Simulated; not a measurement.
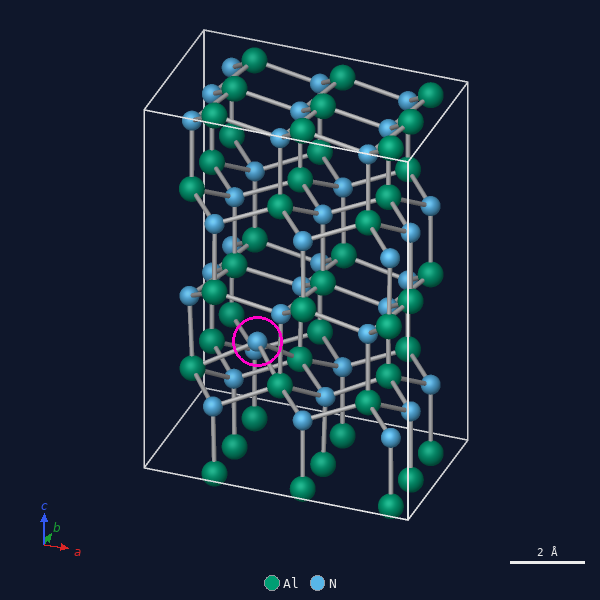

Figure: ball-and-stick view slightly off an axis. One supercell is framed, with atoms on its boundary repeated. The host is AlN, in a cell of 72 sites, and the cell is neutral. A ring marks the defect's site.

> Which defect is modelled here, and what are its neighbours?

An interstitial nitrogen atom. It is bonded to three Al in a trigonal pyramidal arrangement at about 2.0 Å.

Setup: DFT PBE, scalar-relativistic, plane waves, PAW; E_cut = 420 eV, k-points on a 1×1×1 grid, Gaussian smearing of 0.01 eV, collinear spins.

> Does a spin moment come with the defect?

Yes, a net moment of 3.0 μB per cell in this solution.

The atoms were relaxed in the host's cell with DFT PBE, scalar-relativistic, plane waves, PAW.

The PBE relaxation behind this (73 atoms in its input) took 48 s of wall time on 4 threads of Arm Neoverse V2, with a peak memory of 1.2 GiB. The machine was shared, so the time is rough. The program was a development build.
